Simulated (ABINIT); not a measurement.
Run report: CoO, projected density-of-states run (part 3 of 3)

CoO (R3m, 2 atoms in the cell); Kohn-Sham DFT of a periodic cell, LDA, DFT+U, JTH PAW PBE v2.0, spin-polarised (ABINIT 10.8.3); cutoff 707.5 eV, 6×6×6 k-mesh, fermi-dirac of 0.05 eV, collinear spins. The structure derives from a Materials Project entry.

Geometry of the input (Å; fractional positions):
```
1.6022  0.9250  2.5665
-1.6022  0.9250  2.5665
0.0000  -1.8501  2.5665
Co 0.9990  0.9990  0.9990
O  0.7510  0.7510  0.7510
```

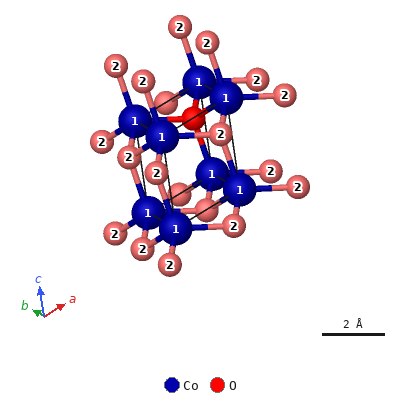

Figure 1. The structure (ball-and-stick view of the cell of the calculation, seen slightly off an axis; neighbours outside the cell are drawn fainter; atoms are numbered from 1 in the order of the input).

Log, continued:
```
 cartesian forces (eV/Angstrom) at end:
    1      0.00000000000000    -0.00000000000000     0.38890081213322
    2     -0.00000000000000     0.00000000000000    -0.38890081213322
 frms,max,avg= 2.2453199E-01 3.8890081E-01   0.000E+00  0.000E+00  5.098E-03 e/A
 length scales=  5.978701665455  5.978701665455  5.978701665455 bohr
              =  3.163792670000  3.163792670000  3.163792670000 angstroms
 Fermi (or HOMO) energy (hartree) =   0.28082   Average Vxc (hartree)=  -0.41370
 Magnetization (Bohr magneton)=  2.99951468E+00
 Total spin up =  1.29997573E+01   Total spin down =  1.00002427E+01
 Eigenvalues (hartree) for nkpt=  32  k points, SPIN UP:
 kpt#   1, nband= 16, wtk=  0.00463, kpt=  0.0000  0.0000  0.0000 (reduced coord)
  -3.23333   -1.89991   -1.89733   -1.89733   -0.42785    0.02851    0.03113    0.03113
   0.14744    0.14744    0.27156    0.27156    0.27540    0.28807    0.78998    0.78998
      occupation numbers for kpt#   1
   1.00000    1.00000    1.00000    1.00000    1.00000    1.00000    1.00000    1.00000
   1.00000    1.00000    0.99358    0.99358    0.95041    0.01900    0.00000    0.00000
 prteigrs : prtvol=0 or 1, do not print more k-points.

 Eigenvalues (hartree) for nkpt=  32  k points, SPIN DOWN:
 kpt#   1, nband= 16, wtk=  0.00463, kpt=  0.0000  0.0000  0.0000 (reduced coord)
  -3.12280   -1.79163   -1.79051   -1.79051   -0.41198    0.12301    0.12491    0.12491
   0.21917    0.21917    0.30944    0.42782    0.42782    0.43097    0.81086    0.81086
      occupation numbers for kpt#   1
   1.00000    1.00000    1.00000    1.00000    1.00000    1.00000    1.00000    1.00000
   1.00000    1.00000    0.00000    0.00000    0.00000    0.00000    0.00000    0.00000
 prteigrs : prtvol=0 or 1, do not print more k-points.

 Fermi (or HOMO) energy (eV) =   7.64159   Average Vxc (eV)= -11.25731
 Eigenvalues (   eV  ) for nkpt=  32  k points, SPIN UP:
 kpt#   1, nband= 16, wtk=  0.00463, kpt=  0.0000  0.0000  0.0000 (reduced coord)
 -87.98326  -51.69912  -51.62894  -51.62894  -11.64251    0.77587    0.84706    0.84706
   4.01217    4.01217    7.38948    7.38948    7.49393    7.83878   21.49643   21.49643
 prteigrs : prtvol=0 or 1, do not print more k-points.

 Eigenvalues (   eV  ) for nkpt=  32  k points, SPIN DOWN:
 kpt#   1, nband= 16, wtk=  0.00463, kpt=  0.0000  0.0000  0.0000 (reduced coord)
 -84.97564  -48.75261  -48.72231  -48.72231  -11.21043    3.34738    3.39907    3.39907
   5.96386    5.96386    8.42042   11.64150   11.64150   11.72724   22.06474   22.06474
 prteigrs : prtvol=0 or 1, do not print more k-points.

--- !EnergyTerms
iteration_state     : {dtset: 1, }
comment             : Components of total free energy in Hartree
kinetic             :  1.93055676583006E+01
hartree             :  4.92916145833822E+01
xc                  : -5.94101602161611E+00
Ewald energy        : -9.71543643090512E+01
psp_core            :  2.94374429180607E+00
local_psp           : -1.57702743575290E+02
PAW spherical_terms :  2.67207679093780E+01
internal            : -1.62536429463091E+02
'-kT*entropy'       : -6.75121363490446E-06
total_energy        : -1.62536436214304E+02
total_energy_eV     : -4.42284174487269E+03
...

--- !EnergyTermsDC
iteration_state     : {dtset: 1, }
comment             : '"Double-counting" decomposition of free energy'
band_energy         : -1.64114062316317E+01
Ewald energy        : -9.71543643090512E+01
psp_core            :  2.94374429180607E+00
xc_dc               : -4.74531501728890E+01
PAW spherical_terms : -4.46125570218805E+00
internal            : -1.62536432123954E+02
'-kT*entropy'       : -6.75121363490446E-06
total_energy_dc     : -1.62536438875167E+02
total_energy_dc_eV  : -4.42284181727846E+03
...

--- !EnergyTermsWithPAWCore
iteration_state     : {dtset: 1, }
comment             : 'Components of total free energy, including PAW core contributions'
Total energy        : -1.46581860844150E+03
Total energy DC     : -1.46581861110236E+03
Total energy (eV)   : -3.98869563208480E+04
Total energy DC (eV): -3.98869563932538E+04
...

 Cartesian components of stress tensor (hartree/bohr^3)
  sigma(1 1)=  6.39039506E-05  sigma(3 2)= -7.88013003E-13
  sigma(2 2)=  6.39039518E-05  sigma(3 1)=  0.00000000E+00
  sigma(3 3)= -1.75307515E-04  sigma(2 1)=  0.00000000E+00

-Cartesian components of stress tensor (GPa)         [Pressure=  4.6583E-01 GPa]
- sigma(1 1)=  1.88011914E+00  sigma(3 2)= -2.31841430E-08
- sigma(2 2)=  1.88011917E+00  sigma(3 1)=  0.00000000E+00
- sigma(3 3)= -5.15772516E+00  sigma(2 1)=  0.00000000E+00

================================================================================
== DATASET  2 ==================================================================

--- !DatasetInfo
iteration_state: {dtset: 2, }
dimensions: {natom: 2, nkpt: 65, mband: 20, nsppol: 2, nspinor: 1, nspden: 2, mpw: 987, }
cutoff_energies: {ecut:  26.0, pawecutdg:  48.0, }
electrons: {nelect:   2.30000000E+01, charge:   0.00000000E+00, occopt:   3.00000000E+00, tsmear:   1.83746611E-03, }
meta: {optdriver: 0, ionmov: 0, optcell: 0, iscf: -3, paral_kgb: 0, }
...

 mkfilename : getden/=0, take file _DEN from output of DATASET   1.

 Exchange-correlation functional for the present dataset will be:
  LDA: Perdew-Wang 92 LSD fit to Ceperley-Alder data - ixc=7
  J.P.Perdew and Y.Wang, PRB 45, 13244 (1992)

 Real(R)+Recip(G) space primitive vectors, cartesian coordinates (Bohr,Bohr^-1):
 R(1)=  3.0277567  1.7480761  4.8499271  G(1)=  0.1651388  0.0953429  0.0687296
 R(2)= -3.0277567  1.7480761  4.8499271  G(2)= -0.1651388  0.0953429  0.0687296
 R(3)=  0.0000000 -3.4961523  4.8499271  G(3)=  0.0000000 -0.1906858  0.0687296
 Unit cell volume ucvol=  1.5401669E+02 bohr^3
 Angles (23,13,12)=  6.08518234E+01  6.08518234E+01  6.08518234E+01 degrees

 Coarse grid specifications (used for wave-functions):

 getcut: wavevector=  0.0000  0.0000  0.0000  ngfft=  30  30  30
         ecut(hartree)=     26.000   => boxcut(ratio)=   2.18696

 Fine grid specifications (used for densities):

 getcut: wavevector=  0.0000  0.0000  0.0000  ngfft=  40  40  40
         ecut(hartree)=     48.000   => boxcut(ratio)=   2.14555
--------------------------------------------------------------------------------

 ******************************************
 DFT+U Method used: FLL
 ******************************************

================================================================================

--- !BeginCycle
iteration_state: {dtset: 2, }
solver: {iscf: -3, nstep: 100, nline: 4, wfoptalg: 10, }
tolerances: {tolwfr: 1.00E-10, }
...

     iter   Etot(hartree)      deltaE(h)  residm     vres2   difmagsph maxmagsph

 SPIN UP channel
 Non-SCF case, kpt    1 (  0.00000  0.00000  0.00000), residuals and eigenvalues=
  4.86E-11  6.19E-11  2.48E-11  4.89E-11  5.34E-11  2.55E-11  6.55E-11  7.74E-11
  2.36E-11  5.66E-11  2.70E-11  3.71E-11  3.53E-11  4.60E-11  5.59E-11  1.93E-11
  8.47E-11  4.65E-08  3.16E-04  1.74E-04
 -3.2333E+00 -1.8999E+00 -1.8973E+00 -1.8973E+00 -4.2785E-01  2.8513E-02
  3.1129E-02  3.1129E-02  1.4744E-01  1.4744E-01  2.7156E-01  2.7156E-01
  2.7540E-01  2.8807E-01  7.8998E-01  7.8998E-01  8.1120E-01  1.0016E+00
  1.0042E+00  1.0230E+00
 prteigrs : prtvol=0 or 1, do not print more k-points.

 SPIN DOWN channel
 Non-SCF case, kpt    1 (  0.00000  0.00000  0.00000), residuals and eigenvalues=
  8.45E-11  4.17E-11  3.11E-11  6.77E-11  9.75E-11  3.20E-11  7.95E-11  6.38E-11
  2.61E-11  6.39E-11  3.45E-11  3.78E-11  4.25E-11  2.99E-11  3.28E-11  8.84E-11
  5.94E-11  1.54E-04  3.75E-07  1.50E-04
 -3.1228E+00 -1.7916E+00 -1.7905E+00 -1.7905E+00 -4.1198E-01  1.2301E-01
  1.2491E-01  1.2491E-01  2.1917E-01  2.1917E-01  3.0944E-01  4.2782E-01
  4.2782E-01  4.3097E-01  8.1086E-01  8.1086E-01  8.3233E-01  1.0303E+00
  1.0471E+00  1.0475E+00
 prteigrs : prtvol=0 or 1, do not print more k-points.

--- !ResultsGS
iteration_state: {dtset: 2, }
comment   : Summary of ground state results
lattice_vectors:
- [  3.0277567,   1.7480761,   4.8499271, ]
- [ -3.0277567,   1.7480761,   4.8499271, ]
- [  0.0000000,  -3.4961523,   4.8499271, ]
lattice_lengths: [   5.97870,    5.97870,    5.97870, ]
lattice_angles: [ 60.852,  60.852,  60.852, ] # degrees, (23, 13, 12)
lattice_volume:   1.5401669E+02
convergence: {deltae:  0.000E+00, res2:  0.000E+00, residm:  9.986E-11, diffor:  0.000E+00, }
etotal    :  -1.62536439E+02
entropy   :   0.00000000E+00
fermie    :   2.80987967E-01
cartesian_stress_tensor: null
pressure_GPa: null
xred      :
- [  9.9898E-01,   9.9898E-01,   9.9898E-01, Co]
- [  7.5102E-01,   7.5102E-01,   7.5102E-01,  O]
cartesian_forces: null
force_length_stats: {min: null, max: null, mean: null, }
...

 Integrated electronic and magnetization densities in atomic spheres:
 ------------------------------------------------------------------------------------------------------------
 Radius=ratsph(iatom), smearing ratsm=  0.0000. Diff(up-dn)=approximate z local magnetic moment.
    Atom    Radius    up_density   dn_density  Total(up+dn)  Diff(up-dn)
    1 Co   2.10903     9.017674     6.383859     15.401533     2.633815
    2  O   1.41465     2.381394     2.175472      4.556866     0.205921
 ------------------------------------------------------------------------------------------------------------
  Sum:                11.399067     8.559331     19.958399     2.839736
 Total magnetization (from the atomic spheres):                2.839736
 Total magnetization (exact up - dn):                          2.999692

 ---------- DFT+U DATA ---------------------------------------------------

 ====== For Atom     1, occupations for correlated orbitals. lpawu =   2

 Atom   1. Occ. for lpawu and for spin  1 =   4.73258
 Atom   1. Occ. for lpawu and for spin  2 =   2.12778
 => On atom   1,  local Mag. for lpawu is       -2.604799

 == Occupation matrix for correlated orbitals:

 Occupation matrix for spin  1
     0.94638    0.00000    0.00000    0.00400    0.00000
     0.00000    0.94555    0.00000    0.00000    0.00400
     0.00000    0.00000    0.94873    0.00000    0.00000
     0.00400    0.00000    0.00000    0.94555    0.00000
     0.00000    0.00400    0.00000    0.00000    0.94638

 Occupation matrix for spin  2
     0.38331    0.00000    0.00000   -0.38429    0.00000
     0.00000    0.62585    0.00000    0.00000   -0.38429
     0.00000    0.00000    0.10946    0.00000    0.00000
    -0.38429    0.00000    0.00000    0.62585    0.00000
     0.00000   -0.38429    0.00000    0.00000    0.38331

================================================================================

 ----iterations are completed or convergence reached----

 Mean square residual over all n,k,spin=   52.747E-12; max=  99.856E-12
 reduced coordinates (array xred) for    2 atoms
       0.998978320000      0.998978320000      0.998978320000
       0.751021030000      0.751021030000      0.751021030000

 cartesian coordinates (angstrom) at end:
    1      0.00000000000000     0.00000000031606     7.69154633482102
    2     -0.00000000000000     0.00000000023761     5.78242083438808
 length scales=  5.978701665455  5.978701665455  5.978701665455 bohr
              =  3.163792670000  3.163792670000  3.163792670000 angstroms
 Eigenvalues (hartree) for nkpt=  65  k points, SPIN UP:
 kpt#   1, nband= 20, wtk=  0.00195, kpt=  0.0000  0.0000  0.0000 (reduced coord)
  -3.23333   -1.89991   -1.89733   -1.89733   -0.42785    0.02851    0.03113    0.03113
   0.14744    0.14744    0.27156    0.27156    0.27540    0.28807    0.78998    0.78998
   0.81120    1.00163    1.00419    1.02302
      occupation numbers for kpt#   1
   1.00000    1.00000    1.00000    1.00000    1.00000    1.00000    1.00000    1.00000
   1.00000    1.00000    0.99413    0.99413    0.95448    0.02075    0.00000    0.00000
   0.00000    0.00000    0.00000    0.00000
 prteigrs : prtvol=0 or 1, do not print more k-points.

 Eigenvalues (hartree) for nkpt=  65  k points, SPIN DOWN:
 kpt#   1, nband= 20, wtk=  0.00195, kpt=  0.0000  0.0000  0.0000 (reduced coord)
  -3.12280   -1.79163   -1.79051   -1.79051   -0.41198    0.12301    0.12491    0.12491
   0.21917    0.21917    0.30944    0.42782    0.42782    0.43097    0.81086    0.81086
   0.83233    1.03027    1.04707    1.04754
      occupation numbers for kpt#   1
   1.00000    1.00000    1.00000    1.00000    1.00000    1.00000    1.00000    1.00000
   1.00000    1.00000    0.00000    0.00000    0.00000    0.00000    0.00000    0.00000
   0.00000    0.00000    0.00000    0.00000
 prteigrs : prtvol=0 or 1, do not print more k-points.

 Eigenvalues (   eV  ) for nkpt=  65  k points, SPIN UP:
 kpt#   1, nband= 20, wtk=  0.00195, kpt=  0.0000  0.0000  0.0000 (reduced coord)
 -87.98328  -51.69913  -51.62896  -51.62896  -11.64250    0.77587    0.84706    0.84706
   4.01216    4.01216    7.38948    7.38948    7.49393    7.83878   21.49643   21.49643
  22.07398   27.25561   27.32554   27.83768
 prteigrs : prtvol=0 or 1, do not print more k-points.

 Eigenvalues (   eV  ) for nkpt=  65  k points, SPIN DOWN:
 kpt#   1, nband= 20, wtk=  0.00195, kpt=  0.0000  0.0000  0.0000 (reduced coord)
 -84.97566  -48.75263  -48.72233  -48.72233  -11.21042    3.34739    3.39907    3.39907
   5.96385    5.96385    8.42043   11.64149   11.64149   11.72724   22.06473   22.06473
  22.64891   28.03514   28.49222   28.50515
 prteigrs : prtvol=0 or 1, do not print more k-points.

--- !EnergyTerms
iteration_state     : {dtset: 2, }
comment             : Components of total free energy in Hartree
kinetic             :  1.93048415154410E+01
hartree             :  4.92916102479371E+01
xc                  : -5.94101654427517E+00
Ewald energy        : -9.71543643090512E+01
psp_core            :  2.94374429180607E+00
local_psp           : -1.57702737014115E+02
PAW spherical_terms :  2.67207635454474E+01
internal            : -1.62537158266810E+02
'-kT*entropy'       : -4.53362349854389E-06
total_energy        : -1.62537162800433E+02
total_energy_eV     : -4.42286151628848E+03
...

--- !EnergyTermsDC
iteration_state     : {dtset: 2, }
comment             : '"Double-counting" decomposition of free energy'
band_energy         : -1.64114461942066E+01
Ewald energy        : -9.71543643090512E+01
psp_core            :  2.94374429180607E+00
xc_dc               : -4.74531456734467E+01
PAW spherical_terms : -4.46125424504180E+00
internal            : -1.62536466129940E+02
'-kT*entropy'       : -4.53362349854389E-06
total_energy_dc     : -1.62536470663564E+02
total_energy_dc_eV  : -4.42284268228479E+03
...

--- !EnergyTermsWithPAWCore
iteration_state     : {dtset: 2, }
comment             : 'Components of total free energy, including PAW core contributions'
Total energy        : -1.46581933502763E+03
Total energy DC     : -1.46581864289076E+03
Total energy (eV)   : -3.98869760922638E+04
Total energy DC (eV): -3.98869572582601E+04
...

== END DATASET(S) ==============================================================
================================================================================

 -outvars: echo values of variables after computation  --------
            acell      5.9787016655E+00  5.9787016655E+00  5.9787016655E+00 Bohr
           etotal1    -1.6253643888E+02
           etotal2    -1.6253643888E+02
            fcart1     3.5298561094E-19 -4.1692870008E-21  7.5629166806E-03
                      -3.5298561094E-19  4.1692870008E-21 -7.5629166806E-03
            rprim      5.0642377960E-01  2.9238390550E-01  8.1120071950E-01
                      -5.0642377960E-01  2.9238390550E-01  8.1120071950E-01
                       0.0000000000E+00 -5.8476781090E-01  8.1120071950E-01
           strten1     6.3903950581E-05  6.3903951817E-05 -1.7530751483E-04
                      -7.8801300270E-13  0.0000000000E+00  0.0000000000E+00
           xangst      1.8318452360E-17  3.1605615799E-10  7.6915463348E+00
                      -1.0542078397E-17  2.3760758258E-10  5.7824208344E+00
             xred      9.9897832000E-01  9.9897832000E-01  9.9897832000E-01
                       7.5102103000E-01  7.5102103000E-01  7.5102103000E-01
 Calculation completed.
```

Summary:

```tsv
quantity	value
outcome	converged
space group (tolerance 0.01 Å)	R3m (160)
electrons treated	23
free energy	−4422.8418 eV
Fermi energy of the self-consistent step	7.642 eV
gap on the k-point mesh	0.34 eV
net moment of the cell	3.00 μB
pressure	0.47 GPa
largest force (length of the vector)	0.389 eV/Å
hardware	1 thread of Arm Neoverse V1, 24 GiB of memory available, shared host
```
